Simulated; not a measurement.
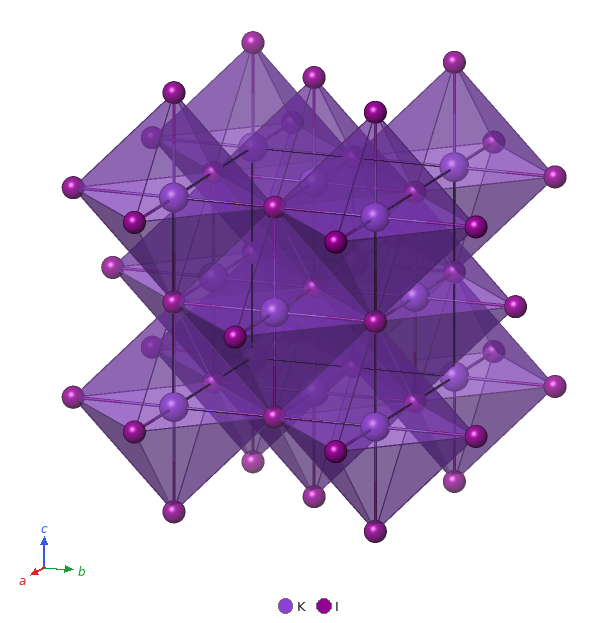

The image is a polyhedral drawing of a crystal, viewed slightly off an axis. The parallelepiped is the conventional unit cell. Some atoms of the next cells are drawn as well.

KI, rock salt (NaCl type), space group Fm-3m (No. 225), a = 7.049 Å, b = 7.049 Å, c = 7.049 Å, α = 90.00°, β = 90.00°, γ = 90.00°. It goes back to a structure as deposited in the Crystallography Open Database. Earlier steps of the study, as a rule a relaxation of our own, may have changed the cell and positions, so they can lie some per cent off the listed ones. A calculation with the program used it as input.

This one geometry was computed with an electronic-structure code (DFT, plane waves, PAW) at three levels of theory: PBEsol, PBE with spin-orbit coupling and PBE.

### How does the band gap change with the level of theory?

PBE with spin-orbit coupling: a gap of 3.66 eV on the k-mesh; PBEsol: a gap of 3.83 eV on the k-mesh; PBE: a gap of 3.98 eV on the k-mesh.

### Collect the results in a table.

| level | cutoff (eV) | k-mesh of the run's cell | gap (eV) | pressure (GPa) |
| --- | --- | --- | --- | --- |
| PBEsol | 420 | 8×8×8 | 3.83 | -0.2 |
| PBE with spin-orbit coupling | 420 | 6×6×6 | 3.66 | 0.7 |
| PBE | 420 | 8×8×8 | 3.98 | 0.7 |

Gaps are taken on the k-mesh, the band path or extra points of each run.

Wall time of the runs with 2 atoms in the input: PBE single point, 0.73 s on 4 threads of Arm Neoverse V2; PBE single point with spin-orbit coupling, 29 s on 4 threads of Arm Neoverse V2; PBEsol single point, 2 min on 4 threads of Intel Xeon Platinum 8259CL (Skylake/Cascade Lake). Each time covers all that its run computed. The hosts were shared, so the times are rough. The program was a development build.
